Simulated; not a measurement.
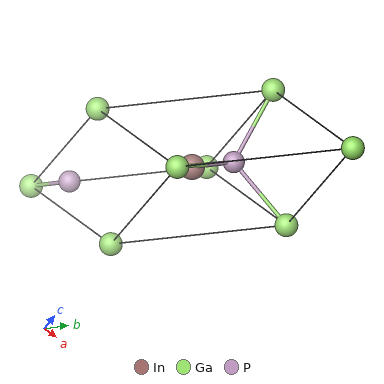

System: InGaP₂, space group R3m (No. 160). The picture shows the cell.

The given structure:
```xyz
4
Lattice="2.0274 1.1705 6.6343 -2.0274 1.1705 6.6343 0.0000 -2.3410 6.6343" Properties=species:S:1:pos:R:3 pbc="T T T"
In    0.0000    0.0000    9.9564
Ga    0.0000    0.0000    0.0044
P     0.0000    0.0000    2.3799
P     0.0000    0.0000   12.5381
```

Computed with an electronic-structure code: all atoms of one element of a crystal moved along a line, all else fixed, by plane-wave density functional theory with PAW datasets, free energies less that of the undisturbed cell; scalar-relativistic. Level: r2SCAN, no spin polarisation.

- wave cutoff: 500 eV
- k mesh: 12×12×12
- occupations: Gaussian
- smearing width: 0.05 eV
- k shift: (0, 0, 0) (mesh steps)
- start: as given
- moved element: In
- direction: (0, −0.9277, −0.3734) (Cartesian unit vector)

Predict the energy change and force along the direction (sum over moved atoms) against displacement. The displacement takes the values −0.20, −0.10, 0.00, 0.05, 0.15 Å.

The energy rises on both sides of the starting structure, which is therefore the lowest of these points. The energy change is 0.1379 eV/cell at displacement −0.20 Å and 0.1202 eV/cell at 0.15 Å; the lowest computed point is at displacement 0.00 Å (0.0000 eV/cell). The force along the direction (sum over moved atoms) falls from 1.23 eV/Å at displacement −0.20 Å to −1.73 eV/Å at 0.15 Å, and changes sign near 0.00 Å.

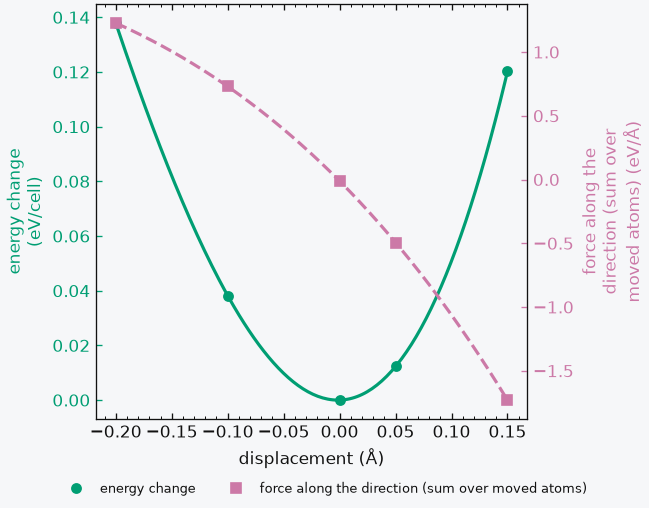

Caveats: reference crystal is not relaxed.

Cost: 5 of the runs behind this (r2SCAN single point; inputs of 4 atoms) took 95 s to 2.9 min of wall time each (median 2.8 min), on one thread of Arm Neoverse V2 or Intel Xeon Platinum 8488C (Sapphire Rapids). Launch command: `dft run input.yaml --threads 1 --pin off --max-ram 2560MiB --backend cpu --events-out ev --progress --plain --runs-dir out`. The hosts were shared with other jobs. The program was a development build.
